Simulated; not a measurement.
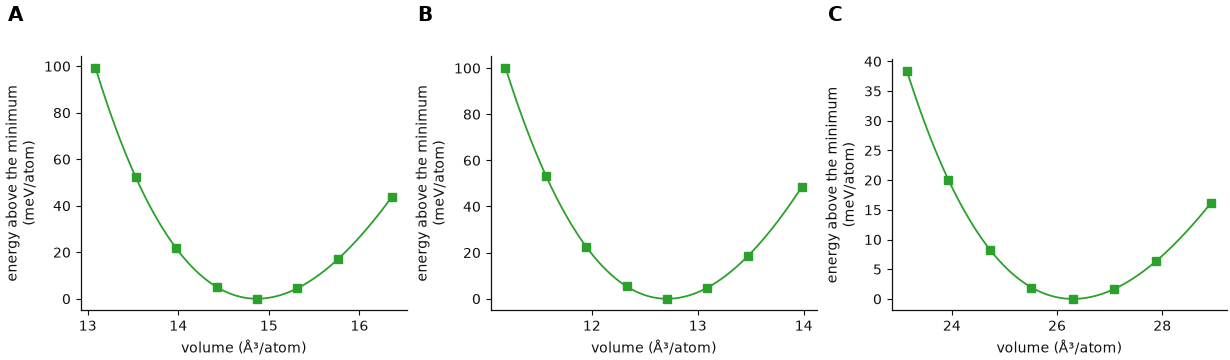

Each panel shows the energy above the minimum against volume for one of these solids: CsO, Immm (No. 71); InCu₂, P6_3/mmc (No. 194); ScCuO₂, R-3m (No. 166).

Computed with an electronic-structure code: third-order Birch-Murnaghan fit to density functional energies at scaled volumes of the given relaxed cell, shape and atoms relaxed at each volume (as far as symmetry leaves them free); energies count from the fitted minimum; plane waves with PAW datasets, Γ-centred k mesh. Level: r2SCAN, no spin polarisation.

Match the panels to the solids.

Answer. A is InCu₂ (energy above the minimum from 0.0 meV/atom to 99.4 meV/atom, V0 14.87 Å³/atom, B0 114 GPa); B is ScCuO₂ (energy above the minimum from 0.0 meV/atom to 100.2 meV/atom, V0 12.71 Å³/atom, B0 143 GPa); C is CsO (energy above the minimum from 0.0 meV/atom to 38.4 meV/atom, V0 26.3 Å³/atom, B0 24.5 GPa).

Time and hardware: 24 of the runs behind this (inputs of 4 to 6 atoms) took 55 s to 4.9 min of wall time each (median 1.9 min), on one thread of various Arm Neoverse and Intel Xeon processors. The hosts were shared with other jobs. The program was a development build.
